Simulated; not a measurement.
## Band-structure calculation, with input and output: Bi$_{4}$Se$_{3}$ (part 1 of 2)

The run: band-structure calculation of Bi$_{4}$Se$_{3}$ (slab, 14 atoms in the cell). Method and program: DFT PBE+D3(BJ), scalar-relativistic, plane waves, PAW, no spin polarisation.

The structure derives from an entry of the Crystallography Open Database. It belongs to a series of runs on one base structure; here: bands of the relaxed slab.

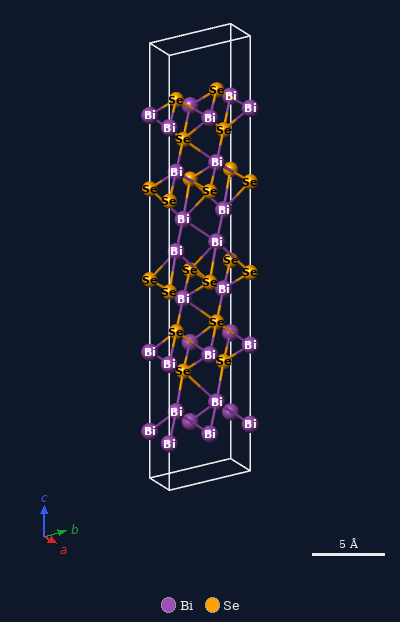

Fig. 1: The structure as given in the input (ball-and-stick view of the 1 × 2 repeat of the cell, with the vacuum cut short, seen slightly off an axis).

### Results in brief

- outcome: converged
- electrons treated: 216
- free energy: −131995.8521 eV
- work function, top face: 4.96 eV
- work function, bottom face: 4.22 eV
- Fermi energy: 5.155 eV
- gap on the k-point mesh: none (metallic)
- work function (upper face): 4.96 eV
- largest force (length of the vector): 0.008 eV/Å
- hardware: 8 threads of AMD EPYC (Zen 3), 24 GiB of memory available, shared host
- wall time: 81 s (CPU time 11 min)
- peak memory: 5 GiB

### Notes

Warnings of the run: the exchange-correlation potential is rough where the density is thin. Spin–orbit coupling is left out, which matters for Bi.

### Input file
```yaml
crystal:
  lattice:
    - [4.2734242343, 0.0, 0.0]
    - [-2.1367121172, 3.7008939481, 0.0]
    - [0.0, 0.0, 39.0194327051]
  atoms:
    - { symbol: Bi, position: [0.0, 0.0, 0.1918120552] }
    - { symbol: Bi, position: [0.6666666667, 0.3333333333, 0.2370688042] }
    - { symbol: Se, position: [0.3333333333, 0.6666666667, 0.2975840069] }
    - { symbol: Bi, position: [0.0, 0.0, 0.3367257041] }
    - { symbol: Se, position: [0.6666666667, 0.3333333333, 0.3833811991] }
    - { symbol: Bi, position: [0.3333333333, 0.6666666667, 0.4304758545] }
    - { symbol: Se, position: [0.0, 0.0, 0.469477469] }
    - { symbol: Bi, position: [0.6666666667, 0.3333333333, 0.5301545408] }
    - { symbol: Bi, position: [0.3333333333, 0.6666666667, 0.5752336432] }
    - { symbol: Se, position: [0.0, 0.0, 0.6358350529] }
    - { symbol: Bi, position: [0.6666666667, 0.3333333333, 0.6752292486] }
    - { symbol: Se, position: [0.3333333333, 0.6666666667, 0.7216780421] }
    - { symbol: Bi, position: [0.0, 0.0, 0.7700333476] }
    - { symbol: Se, position: [0.6666666667, 0.3333333333, 0.8081401967] }
basis:
  ecutwfc: 420
kpoints:
  mp_grid: { grid: [9, 9, 1] }
  band_path:
    path:
      - [0.5, 0, 0]
      - [0, 0, 0]
      - [0.3333333333333, 0.3333333333333, 0]
      - [0.5, 0, 0]
    npoints: 12
hamiltonian:
  xc: pbe
  dispersion: d3bj
scf:
  occupations: { method: gaussian, width: 0.1 }
  n_extra_bands: 34
output:
  forces: true
  eigenvalues: true
  populations: true
  fatbands: true
  write_density: true
  write_potential: true
  elf: true
  volumetric_format: npy
efield:
  axis: 3
  dipole_correction: true
  ramp_width: 0.04
```

Launch command:
```bash
dft run input.yaml --threads 8 --pin off --max-ram 15360MiB --backend cpu --events-out ev --progress --plain --runs-dir out
```

### The program's output
```
scf.n_extra_bands = 34 over 108 filled bands (N_el = 216.0): the run solves 142 bands
Engine: dft, x86_64-unknown-linux-gnu
Pseudopotentials: kind: paw
Pseudopotential: Bi, paw, valence charge 15, recommended cutoff 420 eV (normal), Bi.paw
Pseudopotential: Se, paw, valence charge 16, recommended cutoff 420 eV (normal), Se.paw
Functional definition: PBE
  parameter kappa = 0.804
  parameter beta = 0.06672455060314922
  exchange = pbe_x(kappa = kappa, mu = beta*pi^2/3)
  correlation = pbe_c(beta = beta)
Crystal: 14 atoms, lattice volume = 617.111 Å³
Basis set: ecut = 420 eV, 11993 PW (Γ), exchange–correlation on 60×60×540 points (8 copies of the dense FFT grid, shifted against one another)
Bands: 142, of which v1, the nominal top of the filled ones, is band 108 counted from 1 (107 counted from 0)
Symmetry: 6 space group operations
Space group: P3m1 (ITA 156), of the structure as read, at distance tolerance 8.5e-5 Å
k-points: 12 of 81 (time reversal used)
Non-local potential: Bi, projectors of the file, l = 0: 2, l = 1: 2, l = 2: 2, l = 3: 2
Non-local potential: Se, projectors of the file, l = 0: 2, l = 1: 2, l = 2: 3, l = 3: 1
PAW form: soft (Blöchl's): semilocal exchange-correlation on the pseudo side does not see the compensation charge
PAW one-centre angular grid: Bi, 590 points (default); XC on 64 Gauss nodes
PAW one-centre angular grid: Se, 590 points (default); XC on 64 Gauss nodes
Initial density: superposition of atomic densities (neutral atoms: chi_scale 0, normalization atom), corrected by the library's trained network
Initial wavefunctions: pseudopotential atomic-orbital guess
Functional: x = pbe(κ = 0.804, μ = 0.2195149727645171), c = pbe(β = 0.06672455060314922)
SCF iter   1: F=—  HF=-131995.868187 eV  |F-HF|=—  |Δ(HF+E_count)|=         —  Δρ=1.52e-3  dr2=1.33e-1  ethr=1.77e-3  p=-0.090 e·Å  D=-2.65e-2 V/Å  ΔV_dip=1.03 eV  dr2_dipole=1.04e-1  V_vac-E_F(+/−)=5.20/4.17 eV  ⟨swp⟩=7.4  Hψ=7434  notcnv=0  defer=113
efield: sawtooth ramp at fractional position 0.9800 (placed from the atoms, in the widest stretch of the axis that holds none; the zero of the levels goes with the place), width 0.0400; the density the first Hamiltonian is built on has a dipole p = -0.090 e·Å; the dipole correction subtracts the counter field D = -2.65e-2 V/Å, which shifts the + side's vacuum level by +1.03 eV against the − side's; the planar-averaged density in the ramp window peaks in size at 6.1e-5 e/Å³
preconditioner: auto → LDOS  [metal: Δε(μ)=0.060 eV  Ē_g=10.281 eV  σ=0.100 eV  W_gap=0.33  n_scr=142 (ndim 8)  ℏωp=13.0 eV  f_vac=0.315  D(μ)=1.07/eV (n_scr^D=6)  β→1.0]
SCF iter   2: F=—  HF=-131995.935661 eV  |F-HF|=—  |Δ(HF+E_count)|=   6.75e-2  Δρ=3.23e-3  dr2=8.42e-1  ethr=6.14e-5  p=-0.004 e·Å  D=-1.12e-3 V/Å  ΔV_dip=0.04 eV  dr2_dipole=4.54e-1  V_vac-E_F(+/−)=4.35/4.30 eV  ⟨swp⟩=2.0  Hψ=2975  notcnv=0  defer=329
SCF iter   3: F=—  HF=-131995.891784 eV  |F-HF|=—  |Δ(HF+E_count)|=   4.39e-2  Δρ=2.46e-3  dr2=4.66e-1  ethr=6.14e-5  p=-0.102 e·Å  D=-3.00e-2 V/Å  ΔV_dip=1.17 eV  dr2_dipole=6.92e-2  V_vac-E_F(+/−)=5.37/4.20 eV  ⟨swp⟩=2.2  Hψ=2207  notcnv=0  defer=329
SCF iter   4: F=—  HF=-131995.854018 eV  |F-HF|=—  |Δ(HF+E_count)|=   3.78e-2  Δρ=4.61e-4  dr2=1.55e-2  ethr=6.14e-5  p=-0.074 e·Å  D=-2.17e-2 V/Å  ΔV_dip=0.85 eV  dr2_dipole=6.32e-3  V_vac-E_F(+/−)=5.05/4.20 eV  ⟨swp⟩=1.6  Hψ=1936  notcnv=0  defer=188
SCF iter   5: F=—  HF=-131995.852832 eV  |F-HF|=—  |Δ(HF+E_count)|=   1.19e-3  Δρ=1.76e-4  dr2=1.52e-3  ethr=7.17e-6  p=-0.066 e·Å  D=-1.94e-2 V/Å  ΔV_dip=0.76 eV  dr2_dipole=6.25e-5  V_vac-E_F(+/−)=4.98/4.23 eV  ⟨swp⟩=1.8  Hψ=1642  notcnv=0  defer=157
SCF iter   6: F=—  HF=-131995.852680 eV  |F-HF|=—  |Δ(HF+E_count)|=   1.52e-4  Δρ=6.43e-5  dr2=2.54e-4  ethr=7.02e-7  p=-0.065 e·Å  D=-1.90e-2 V/Å  ΔV_dip=0.74 eV  dr2_dipole=6.94e-9  V_vac-E_F(+/−)=4.96/4.22 eV  ⟨swp⟩=2.0  Hψ=1660  notcnv=0  defer=157
SCF iter   7: F=—  HF=-131995.852660 eV  |F-HF|=—  |Δ(HF+E_count)|=   2.01e-5  Δρ=2.36e-5  dr2=1.18e-5  ethr=1.18e-7  p=-0.065 e·Å  D=-1.90e-2 V/Å  ΔV_dip=0.74 eV  dr2_dipole=3.66e-7  V_vac-E_F(+/−)=4.96/4.22 eV  ⟨swp⟩=2.0  Hψ=1618  notcnv=0  defer=157
SCF iter   8: F=—  HF=-131995.852081 eV  |F-HF|=—  |Δ(HF+E_count)|=   5.79e-4  Δρ=1.22e-5  dr2=1.95e-6  ethr=5.45e-9  p=-0.065 e·Å  D=-1.90e-2 V/Å  ΔV_dip=0.74 eV  dr2_dipole=9.71e-8  V_vac-E_F(+/−)=4.96/4.22 eV  ⟨swp⟩=2.3  Hψ=1829  notcnv=0  defer=156
SCF iter   9: F=—  HF=-131995.852082 eV  |F-HF|=—  |Δ(HF+E_count)|=   4.04e-7  Δρ=5.35e-6  dr2=3.66e-7  ethr=9.01e-10  p=-0.065 e·Å  D=-1.89e-2 V/Å  ΔV_dip=0.74 eV  dr2_dipole=1.47e-7  V_vac-E_F(+/−)=4.96/4.22 eV  ⟨swp⟩=2.0  Hψ=1755  notcnv=0  defer=156
SCF iter  10: F=-131995.852082 eV  HF=-131995.852082 eV  |F-HF|=6.12e-8  |Δ(HF+E_count)|=   9.16e-8  Δρ=1.86e-6  dr2=7.38e-8  ethr=4.63e-11  p=-0.065 e·Å  D=-1.89e-2 V/Å  ΔV_dip=0.74 eV  dr2_dipole=2.75e-8  V_vac-E_F(+/−)=4.96/4.22 eV  ⟨swp⟩=22.7  Hψ=16956  notcnv=0
SCF 1 converged in 10 iterations: F = -131995.852082 eV  dr2 = 7.38e-8
  greatest PAW one-centre occupation: 1.000 electrons in one spin orbital (limit 2), on the Se atom at site 6 (counted from 0), in its partial waves of l = 2
```

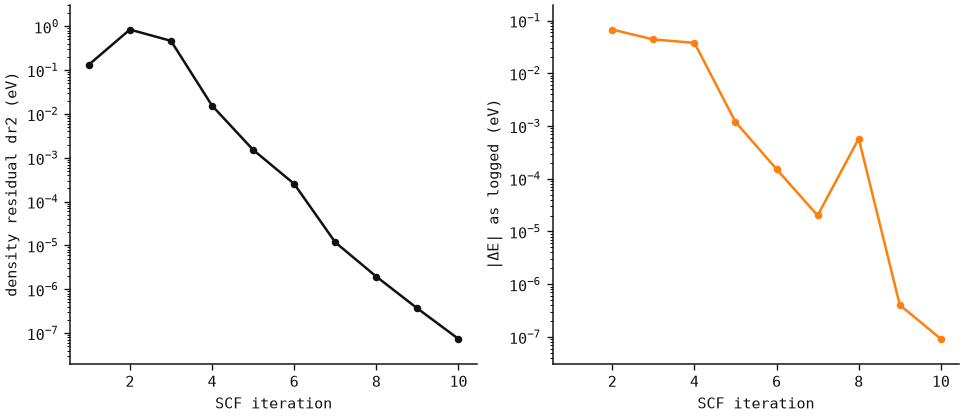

Fig. 2: Convergence of the self-consistent field: density residual dr2 and size of the energy change against the SCF iteration. The residual comes down, with one marked jump up, by a factor of about 6, at step 2.

```
NSCF: frozen V_eff on 37 k-points
efield: sawtooth ramp at fractional position 0.9800 (kept from the solve that this one continues, or follows in the run), width 0.0400; the density the first Hamiltonian is built on has a dipole p = -0.065 e·Å; the dipole correction subtracts the counter field D = -1.89e-2 V/Å, which shifts the + side's vacuum level by +0.74 eV against the − side's; the planar-averaged density in the ramp window peaks in size at 8.2e-6 e/Å³
WARN: The output density's exchange-correlation potential varies sharply where the density is thin. Do not read a vacuum level from v_tot or v_xc, or from such a field of the output density. On a cell that repeats whose density bears no net charge and no dipole along the vacuum's axis use v_es (v_loc + v_h of the components); under efield.dipole_correction with no amplitude use v_es + v_field, which holds any external_charges[].barrier, or the levels of the report's work_function block, which leave it out; under a non-zero efield.amplitude the vacuum is tilted and has no level; on a cell that repeats and bears such a dipole with no correction it is tilted too, and efield.dipole_correction with no amplitude gives each side of its ramp a level where efield: is served; in a cell that repeats whose density bears a net charge (total_charge, or a fill off its count) it is curved and has none; of a slab under crystal.periodic whose density bears no net charge use v_es, which has a level on each side, short of where the two are joined; of another it falls or rises all the way out and has none; of a slab beside external_charges read slab_vacuum_level instead, which it has where they leave it neutral. The grid or the basis barely resolves most such structure, and the values can differ between equally converged runs; as a rule a tighter scf.convergence.dr2_threshold does not remove it. Where the density itself ripples (under the LDA too) a higher basis.ecutwfc lessens it. The files hold the spikes' plane waves up to the density's cutoff. Files: v_tot_of_output_density and the like, and their columns of v_z.tsv (output.write_potential); v_xc_of_output_density and the like, and their columns of v_comp_z.tsv (output.write_potential_components). Measured: with its Gaussian average of σ = 0.25 Å subtracted twice, the exchange-correlation potential is over 0.1 eV at 22 of the grid points where the equally averaged density (valence and model cores) is under 1e-3 e/Å³, and 0.237 eV at the most among them, at an averaged density of 1.5e-8 e/Å³. The input density's (outcome.potential() and, of a run that writes arrays, v_tot and v_xc) is over 0.1 eV, so measured, at 1 points of its own thin density, 0.104 eV at the most. See output.write_potential in the manual, Limitations
SCF converged after 10 iterations
Free energy (F): -131995.852082 eV
Harris-Foulkes:  -131995.852082 eV  (|F-HF|=6.12e-8)
Internal energy: -131995.845284 eV  (E = F + TS)
E sigma→0 (E₀):  -131995.848683 eV
Entropy (-TS):   -0.006798 eV (-0.486 meV/atom)
Fermi energy:    5.155224 eV
Dipole field:    D = -0.019076 V/Å  (p = -0.065057 e·Å, saw-weighted, corrected)
Work function:   Φ+ = 4.9630 eV   Φ− = 4.2187 eV
Levels:          The Fermi level and band energies are counted from a zero that moves with the ramp; work functions are not
--- Per-component energies (eV) ---
  E_band       = -4063.474814
  E_kinetic    = 3123.561065
  E_local      = -215871.239608  (includes V_loc(G=0)·N_el)
  E_nonlocal   = 911.073281
  E_hartree    = 105245.396461
  E_xc         = -1837.456078
  E_vxc        = -1744.525976  (∫ρ·V_xc dr)
  E_paw        = -96771.234066  (= ΣΔE_a)
  E_vpaw       = -974.063981  (= ΣTr[D̂ρ^β])
  E_aug_tail   = -0.006953  (compensation charges beyond the density's cutoff)
  E_efield     = 0.000621  (sawtooth field / dipole correction)
  E_vefield    = 0.941855  (∫n·V_field dr)
  E_ewald      = 73209.465861
  E_disp       = -5.405866  (pairwise vdW)
  E_smearing   = -0.006798  (= −TS)
  E_closure    = 0.000000  (closes the sum)
  Σ components = -131995.852082   (vs F -131995.852082, Δ=0.00e0)
--- Forces (eV/Å), atoms counted from 1 ---
  atom   1  Bi    -0.00000000    -0.00000000    -0.00025415
  atom   2  Bi    -0.00000000    -0.00000000     0.00244529
  atom   3  Se    -0.00000000    -0.00000000    -0.00066166
  atom   4  Bi     0.00000000     0.00000000    -0.00066429
  atom   5  Se     0.00000000     0.00000000    -0.00269529
  atom   6  Bi     0.00000000    -0.00000000     0.00383035
  atom   7  Se     0.00000000     0.00000000    -0.00798878
  atom   8  Bi     0.00000000    -0.00000000     0.00501382
  atom   9  Bi     0.00000000     0.00000000    -0.00066884
  atom  10  Se    -0.00000000    -0.00000000     0.00214485
  atom  11  Bi     0.00000000     0.00000000    -0.00180320
  atom  12  Se     0.00000000     0.00000000     0.00436524
  atom  13  Bi     0.00000000    -0.00000000     0.00075597
  atom  14  Se     0.00000000     0.00000000    -0.00383688
  max |Σ_I F_I| component: 1.76e-5 eV/Å
--- Band table (eV; the first three rows and the last of 12) ---
```
